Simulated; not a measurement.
Given this structure:

```
CELL_PARAMETERS angstrom
7.42777 0.00000 0.00000
0.00000 9.58928 0.00000
0.00000 0.00000 3.74417
ATOMIC_POSITIONS crystal
B 0.37900 0.00000 0.50000
B 0.62100 0.00000 0.50000
Mo 0.17080 0.00000 0.00000
Mo 0.82920 0.00000 0.00000
B 0.50000 0.59300 0.50000
B 0.50000 0.40700 0.50000
B 0.23400 0.15500 0.50000
B 0.76600 0.84500 0.50000
B 0.23400 0.84500 0.50000
B 0.76600 0.15500 0.50000
Th 0.50000 0.80210 0.00000
Th 0.50000 0.19790 0.00000
B 0.87900 0.50000 0.50000
B 0.12100 0.50000 0.50000
Mo 0.67080 0.50000 0.00000
Mo 0.32920 0.50000 0.00000
B 0.00000 0.09300 0.50000
B 0.00000 0.90700 0.50000
B 0.73400 0.65500 0.50000
B 0.26600 0.34500 0.50000
B 0.73400 0.34500 0.50000
B 0.26600 0.65500 0.50000
Th 0.00000 0.30210 0.00000
Th 0.00000 0.69790 0.00000
```

### Characterise the structure given above.

The stoichiometry is ThB$_{4}$Mo. The symmetry is that of Cmmm (No. 65), on a base-centred orthorhombic lattice. Atoms per cell: 24 (4 Th, 16 B, 4 Mo). About every Mo there are ten B and one Mo (2.43 to 2.44 Å to B, 2.54 Å to Mo). Each Th atom is coordinated by 14 B at 2.74 to 2.92 Å. B takes three kinds of site: 4h with four Th, three B and two Mo (2.81 Å to Th, 1.80 to 1.84 Å to B, 2.43 Å to Mo); 4j with four Mo, three B and two Th (2.43 Å to Mo, 1.78 to 1.84 Å to B, 2.74 Å to Th); 8q with four Th, three B and two Mo (2.75 to 2.92 Å to Th, 1.84 Å to B, 2.44 Å to Mo). The bonds build a three-dimensional framework.

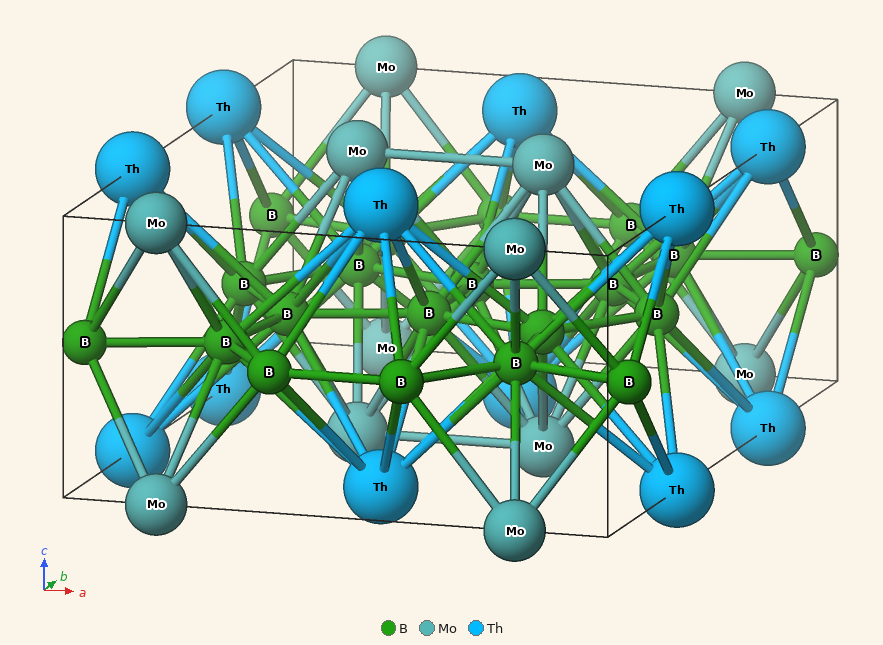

We look at a ball-and-stick model of the crystal slightly off an axis. The edges of the conventional unit cell are marked.

Provenance: a structure as deposited in the Crystallography Open Database, scaled to 97.9 % of the listed volume; not relaxed. It went into a calculation with the program.

At this level of theory the cell isn't at rest (compressed, at 5 GPa and force components up to 1.6 eV/Å), so its distances can differ from those at equilibrium, the more so the softer the solid.
